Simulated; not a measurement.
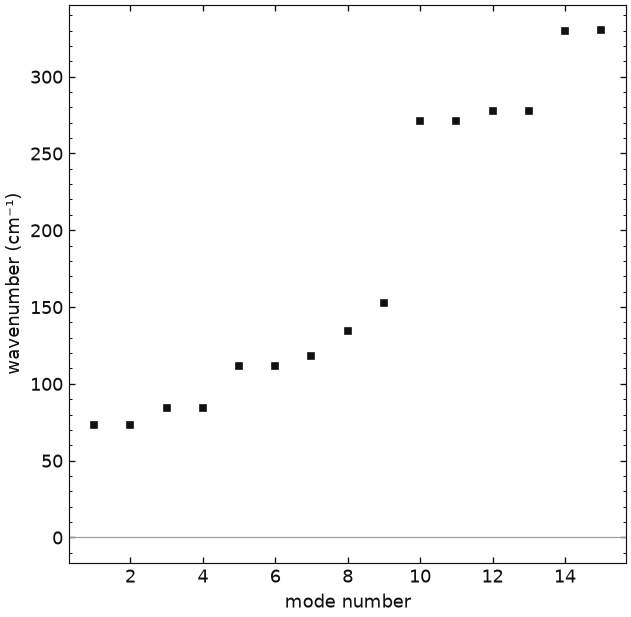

The plot gives the computed zone-centre optical phonon frequencies (the three acoustic modes are left out).

Method: harmonic phonon frequencies at the zone centre with atoms at rest in the given cell, without the long-range term of polar modes, the three translations left out, imaginary frequencies are negative; plane waves with PAW datasets, Γ-centred k mesh. Level: LDA, no spin polarisation.

> For which of these solids was it computed?
A. Hf₂S, P6_3/mmc (No. 194), 18.4 Å³/atom
B. ZnO, P6_3mc (No. 186), 11.3 Å³/atom
C. AlGa₃N₄, P-43m (No. 215), 10.8 Å³/atom

A, Hf₂S: modes from 73.3 to 330.4 cm⁻¹. The others give: ZnO, modes from 90.1 to 553.2 cm⁻¹; AlGa₃N₄, modes from 194.1 to 708.6 cm⁻¹.

For AlGa₃N₄, limits of the calculation: response not fully shown to be converged on the k mesh.

For Hf₂S, limits of the calculation: metal sensitive to the k mesh.

For ZnO, limits of the calculation: response not fully shown to be converged on the k mesh.

Cost: 3 timed runs behind this (LDA phonon) took 4.8 to 13 min of wall time each, on 1 to 2 threads of various Intel Xeon processors. The hosts were shared, and the program was a development build.
